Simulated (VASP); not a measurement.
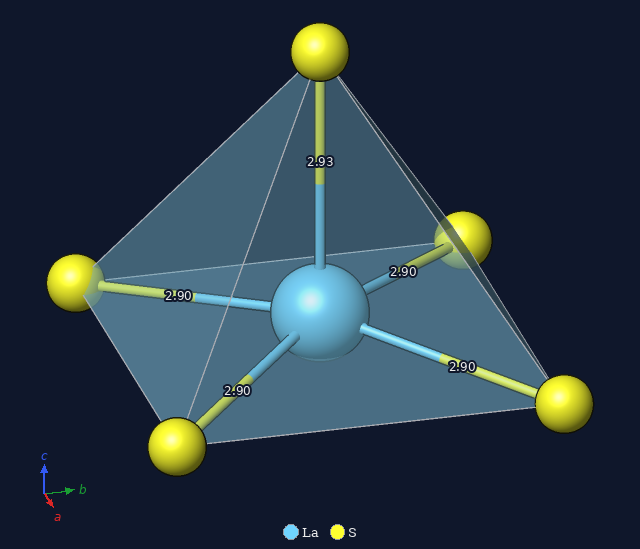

The LaS5 unit about La in LaS. Origin: a cell listed in the Materials Project, as set up for an electronic-structure calculation.

LaS, space group P4/nmm:1 (No. 129), a = 4.076 Å, b = 4.076 Å, c = 10.600 Å, α = 90.00°, β = 90.00°, γ = 90.00°

| site | Wyckoff | x | y | z |
| --- | --- | --- | --- | --- |
| La | 2c | 0.5000 | 0.0000 | 0.3784 |
| S | 2c | 0.0000 | 0.5000 | 0.3454 |

Give the distortion indices.

Answer. It is closest to the square pyramid.

| measure | value |
| --- | --- |
| mean bond length | 2.908 Å |
| bond-length distortion index (Baur) | 0.003 |
| effective coordination number (Hoppe) | 5.00 |
| shape measure against the square pyramid | 0.41 |
| shape measure against the trigonal bipyramid | 5.99 |
| centre off the ligands' centroid by | 0.31 Å |
| polyhedral volume | 18.14 Å³ |
| τ5 | 0.00 |

Cost: the PBE single point behind this (4 atoms in its input) took 84 s of wall time on one MPI rank of Intel Xeon 6975P-C (Granite Rapids). Launch command: `mpirun -np 1 vasp_std > vasp.out`. The host was shared with other jobs, which can slow a run.
